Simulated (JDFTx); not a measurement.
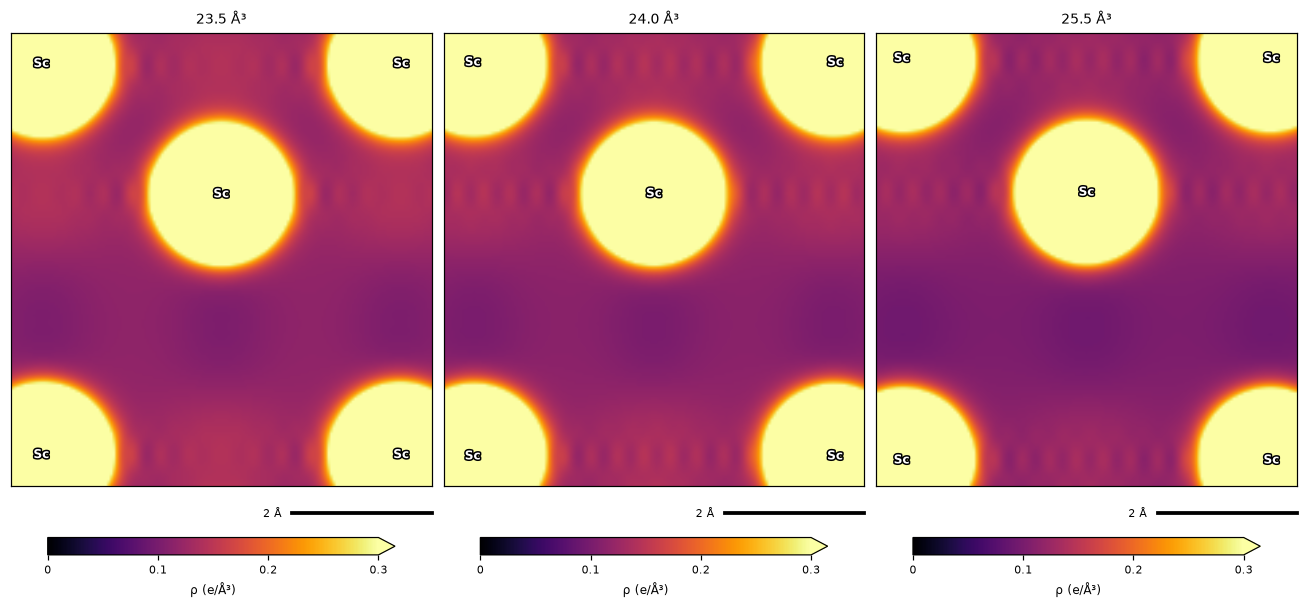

Sc. The valence charge density (pseudo) of cells scaled evenly to different volumes (given per atom above each panel), on the (110) plane of each (indices in the axes of the cell below), at one length scale and on one colour scale.

These are results of Kohn-Sham DFT of a periodic cell, PBE, PseudoDojo-SR-PBE-0.5-standard (JDFTx), not measurements.

The largest cell:

```
CELL_PARAMETERS angstrom
3.35254 0.00000 0.00000
-1.67627 2.90339 0.00000
0.00000 0.00000 5.34269
ATOMIC_POSITIONS crystal
Sc 0.66667 0.33333 0.75000
Sc 0.33333 0.66667 0.25000
```

| volume (Å³/atom) | Sc–Sc contact in the plane (Å) | ρ at its midpoint (e/Å³) | pressure (GPa) | 
| --- | --- | --- | --- |
| 23.50 | 3.190 | 0.121 | 2.9 | 
| 24.00 | 3.212 | 0.118 | 1.6 | 
| 24.50 | 3.234 | ? | ? | 
| 25.50 | 3.278 | 0.111 | −1.7 | 
| 26.00 | 3.299 | 0.108 | −2.6 | 

What values belong in the row with question marks?

Over the known rows ln ρ falls by 1.01 per Å of Sc–Sc distance (a least-squares line), which gives 0.116 e/Å³ at 3.234 Å; the calculation gives 0.116 e/Å³. For the pressure, a straight line in volume between the neighbouring rows gives 0.5 GPa; the calculation gives 0.4.

Time and hardware: 5 timed runs behind this (PBE equation of state; inputs of 2 atoms) took 2.1 to 2.6 min of wall time each (median 2.2 min), on one thread of Arm Neoverse V2. Launch command: `jdftx -c 1 -i Sc.in -o Sc.out`. The hosts were shared with other jobs.
